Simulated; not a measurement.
System: LaAg, space group Pm-3m (No. 221).

Structure:
```
CELL_PARAMETERS angstrom
3.76000 0.00000 0.00000
0.00000 3.76000 0.00000
0.00000 0.00000 3.76000
ATOMIC_POSITIONS crystal
La 0.50000 0.50000 0.50000
Ag 0.00000 0.00000 0.00000
```

Method: all-electron LAPW DFT, no spin polarisation; energies at scaled volumes of the given cell, shape and fractions fixed, counted from the fit's minimum, third-order Birch-Murnaghan fit. Level: PBEsol.

- k mesh: 7×7×7
- occupations: Fermi–Dirac
- smearing width: 0.05 eV
- potentials: all electron LAPW, scalar relativistic
- program settings: basis error eV/atom 0.0005

Describe the result: the energy and pressure against volume. The volume takes the values 24.98, 25.52, 26.05, 26.58, 27.11, 27.64, 28.17 Å³/atom.

A third-order Birch–Murnaghan fit gives V0 = 26.40 Å³/atom, B0 = 57.8 GPa and B′ = 4.3. The energy is 15.19 meV/atom at volume 24.98 Å³/atom and 19.06 meV/atom at 28.17 Å³/atom; the lowest computed point is at volume 26.58 Å³/atom (0.20 meV/atom), in a single well. The pressure falls from 3.60 GPa at volume 24.98 Å³/atom to −3.26 GPa at 28.17 Å³/atom, and changes sign near 26.41 Å³/atom.

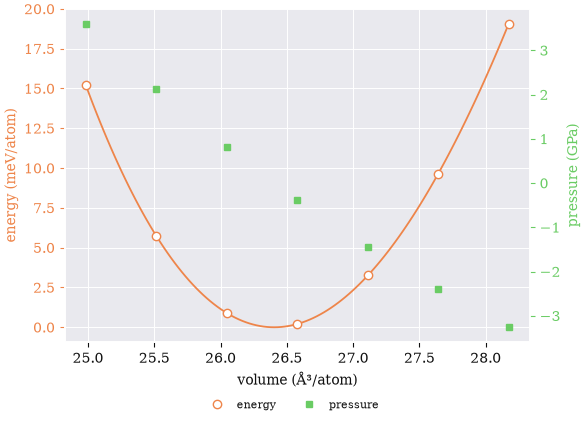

Timing: the PBEsol equation of state behind this (2 atoms in its input) took 22 s of wall time on 2 threads of Intel Xeon 6975P-C (Granite Rapids). The host was shared, so the time is rough. The program was a development build.
